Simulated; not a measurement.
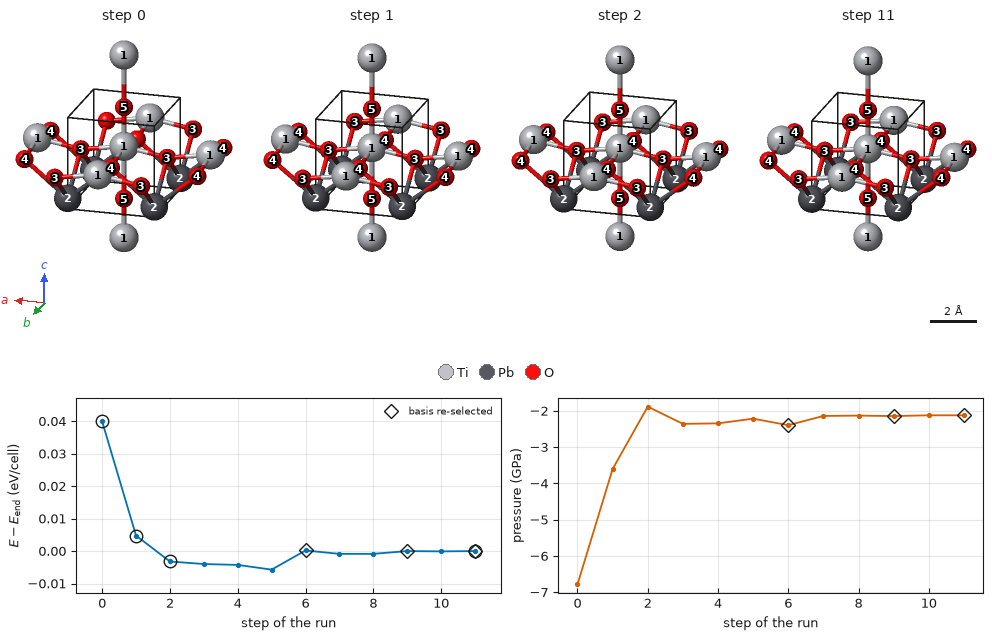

Frames of a relaxation of crystalline TiPbO3 (set up in P4mm), marked on the history of the run. Style: ball-and-stick. Shown: the cell of the calculation, from a free direction.

Case: biaxial strain in the a-b plane of +2.0 %; c and atoms relaxed.

Computed with an electronic-structure code, DFT PBEsol, scalar-relativistic, plane waves, PAW.

Input file:
```yaml
crystal:
  lattice:
    - [3.9361264951, 0.0, 0.0]
    - [0.0, 3.9361264951, 0.0]
    - [0.0, 0.0, 4.2166601871]
  atoms:
    - { symbol: Ti, position: [0.5, 0.5, 0.5760658349] }
    - { symbol: Pb, position: [0.0, 0.0, 0.1155590952] }
    - { symbol: O, position: [0.0, 0.5, 0.4975795912] }
    - { symbol: O, position: [0.5, 0.0, 0.4975795912] }
    - { symbol: O, position: [0.5, 0.5, 1.0034158976] }
basis:
  ecutwfc: 420
kpoints:
  mp_grid: { grid: [8, 8, 6] }
hamiltonian:
  xc: pbesol
scf:
  occupations: { method: gaussian, width: 0.02 }
output:
  forces: true
  stress: true
  eigenvalues: true
relax:
  adjacent_minimum: "off"
  f_tol: 0.008
  max_steps: 40
  cell: { stress_tol: 0.015, fix: [a, b, gamma] }
```

Command:
```bash
dft run input.yaml --threads 1 --pin off --max-ram 2560MiB --backend cpu --events-out ev --progress --plain --runs-dir out
```

### What happens along the run?

The atom that moves furthest relative to the cell is Ti1 (0.023 Å along −c). By element the largest moves are Ti 0.023 Å, O 0.020 Å, Pb 0.018 Å. The volume changes by −3.7 %, with a = b unchanged at 3.936 Å, c 4.217 → 4.059 Å (−3.7 %). Near-neighbour distances that change, for instance: Ti1–O5 2.415 → 2.282 Å, Ti1–O5 (another image) 1.802 → 1.777 Å, Pb2–O3 2.543 → 2.523 Å, Ti1–O3 1.996 → 1.989 Å. Bond angles that change, for instance: O3–Ti1–O3 160.9° → 163.5°, Ti1–O3–Ti1 160.9° → 163.5°. The space group stays P4mm (No. 99). The energy falls by 39.9 meV per cell of the calculation in 8 accepted moves (11 points after the start). The largest force component goes from 0.66 to 0.00025 eV/Å. The pressure goes from −6.78 to −2.12 GPa. The SCF was repeated 3 times at an unchanged geometry on a basis and grid sized afresh for the cell, which shifted the energy by 5.9 meV per cell of the calculation at most. The run took 2.7 min on 1 thread of Intel(R) Xeon(R) Processor @ 2.70GHz (shared host), peak memory 0.47 GiB. Energy changes below include the shifts from bases selected anew. From step 0 to 1: Pb2 moves most (0.03 Å), volume −1.9 %, energy −35.2 meV per cell of the calculation. From step 1 to 2: Pb2 moves most (0.03 Å), volume −1.5 %, energy −8.0 meV per cell of the calculation. From step 2 to 11: Ti1 moves most (0.02 Å), volume −0.4 %, energy +3.2 meV per cell of the calculation.

```json
{"step": "0", "E − E(0), meV/atom": "0.00", "largest force component, eV/Å": "0.6566", "pressure, GPa": "-6.78", "volume, Å³/atom": "13.066", "note": ""}
{"step": "1", "E − E(0), meV/atom": "-7.03", "largest force component, eV/Å": "0.3347", "pressure, GPa": "-3.60", "volume, Å³/atom": "12.823", "note": ""}
{"step": "2", "E − E(0), meV/atom": "-8.63", "largest force component, eV/Å": "0.2808", "pressure, GPa": "-1.88", "volume, Å³/atom": "12.627", "note": ""}
{"step": "3", "E − E(0), meV/atom": "-8.78", "largest force component, eV/Å": "0.0664", "pressure, GPa": "-2.36", "volume, Å³/atom": "12.688", "note": ""}
{"step": "4", "E − E(0), meV/atom": "-8.84", "largest force component, eV/Å": "0.0527", "pressure, GPa": "-2.35", "volume, Å³/atom": "12.681", "note": ""}
{"step": "5", "E − E(0), meV/atom": "-9.13", "largest force component, eV/Å": "0.0016", "pressure, GPa": "-2.22", "volume, Å³/atom": "12.626", "note": ""}
{"step": "6", "E − E(0), meV/atom": "-7.95", "largest force component, eV/Å": "0.0022", "pressure, GPa": "-2.40", "volume, Å³/atom": "12.626", "note": "same geometry, new basis"}
{"step": "7", "E − E(0), meV/atom": "-8.16", "largest force component, eV/Å": "0.0059", "pressure, GPa": "-2.14", "volume, Å³/atom": "12.582", "note": ""}
{"step": "8", "E − E(0), meV/atom": "-8.16", "largest force component, eV/Å": "0.0037", "pressure, GPa": "-2.13", "volume, Å³/atom": "12.582", "note": ""}
{"step": "9", "E − E(0), meV/atom": "-7.99", "largest force component, eV/Å": "0.0037", "pressure, GPa": "-2.14", "volume, Å³/atom": "12.582", "note": "same geometry, new basis"}
{"step": "10", "E − E(0), meV/atom": "-8.01", "largest force component, eV/Å": "0.0002", "pressure, GPa": "-2.12", "volume, Å³/atom": "12.578", "note": ""}
{"step": "11", "E − E(0), meV/atom": "-7.99", "largest force component, eV/Å": "0.0002", "pressure, GPa": "-2.12", "volume, Å³/atom": "12.578", "note": "same geometry, new basis"}
```
